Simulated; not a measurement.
System: SiO2.

The calculation's input:

```
crystal:
  lattice:
    - [-5.020140861, 0.0, 0.0]
    - [-2.5100704305, -4.3475695162, 0.0]
    - [0.0, 0.0, 17.0179216942]
  atoms:
    - { symbol: Si, position: [0.5234851615, 0.0, 0.5188292284] }
    - { symbol: Si, position: [0.5234851615, 0.0, 0.1951139742] }
    - { symbol: Si, position: [0.4765148385, 0.5234851615, 0.6267343131] }
    - { symbol: Si, position: [0.4765148385, 0.5234851615, 0.3030190589] }
    - { symbol: Si, position: [1.0, 0.4765148385, 0.0872088895] }
    - { symbol: Si, position: [1.0, 0.4765148385, 0.4109241437] }
    - { symbol: O, position: [0.8413145012, 0.7442238881, 0.4774282265] }
    - { symbol: O, position: [0.8413145012, 0.7442238881, 0.1537129723] }
    - { symbol: O, position: [0.4144616106, 0.8413145012, 0.5853333112] }
    - { symbol: O, position: [0.4144616106, 0.8413145012, 0.2616180571] }
    - { symbol: O, position: [0.7442238881, 0.4144616106, 0.0458078876] }
    - { symbol: O, position: [0.7442238881, 0.4144616106, 0.3695231418] }
    - { symbol: O, position: [0.1586854988, 0.5855383894, 0.0207048066] }
    - { symbol: O, position: [0.1586854988, 0.5855383894, 0.3444200608] }
    - { symbol: O, position: [0.5855383894, 0.2557761119, 0.5602302303] }
    - { symbol: O, position: [0.5855383894, 0.2557761119, 0.2365149761] }
    - { symbol: O, position: [0.2557761119, 0.1586854988, 0.4523251456] }
    - { symbol: O, position: [0.2557761119, 0.1586854988, 0.1286098914] }
basis:
  ecutwfc: 420
kpoints:
  mp_grid: { grid: [5, 5, 2] }
hamiltonian:
  xc: pbe
scf:
  occupations: { method: gaussian, width: 0.05 }
output:
  forces: true
  stress: true
  eigenvalues: true
  write_density: true
  write_potential: true
  elf: true
  volumetric_format: npy
```

Command:

```sh
dft run input.yaml --threads 2 --pin off --max-ram 5120MiB --backend cpu --events-out ev --progress --plain --runs-dir out
```

Below, planes, directions and counts refer to the conventional cell (a = 5.02 Å, b = 5.02 Å, c = 17.02 Å, α = 90.00°, β = 90.00°, γ = 120.00°).

Space group P1; not relaxed (largest force 1.6 eV/Å).

The calculation used DFT PBE, scalar-relativistic, plane waves, PAW.

What can the converged valence pseudo-density and electron localisation function tell about the bonding?

Si–O (1.63 Å): the density is about 1.2 e/Å³ at the midpoint; the ELF peaks at about 0.85 between the atoms, as expected for a polar covalent bond.

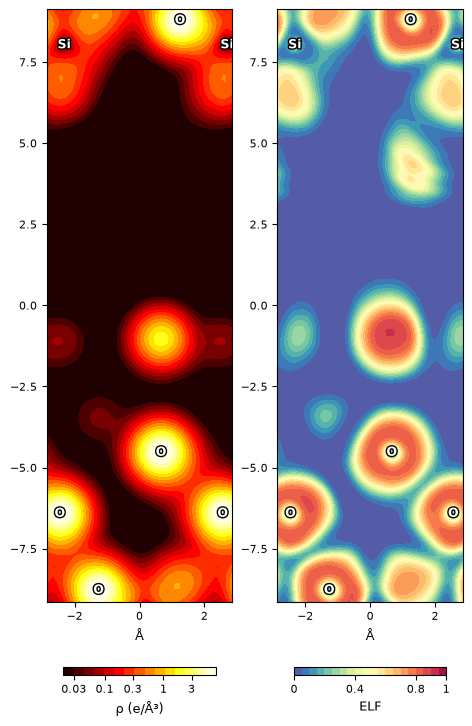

Computed valence pseudo-density and electron localisation function on the (101) plane of the conventional cell, in this order. Atoms just off the plane (Si, 0.7 Å away and O, 0.6 Å away) can leave unmarked features too.

In a PAW calculation such maps are meaningful between the atoms, not at the nuclei.

Run time: the PBE single point behind this (18 atoms in its input) took 34 s of wall time on 2 threads of Intel Xeon 6975P-C (Granite Rapids), with a peak memory of 0.87 GiB. The host was shared with other jobs. The program was a development build.
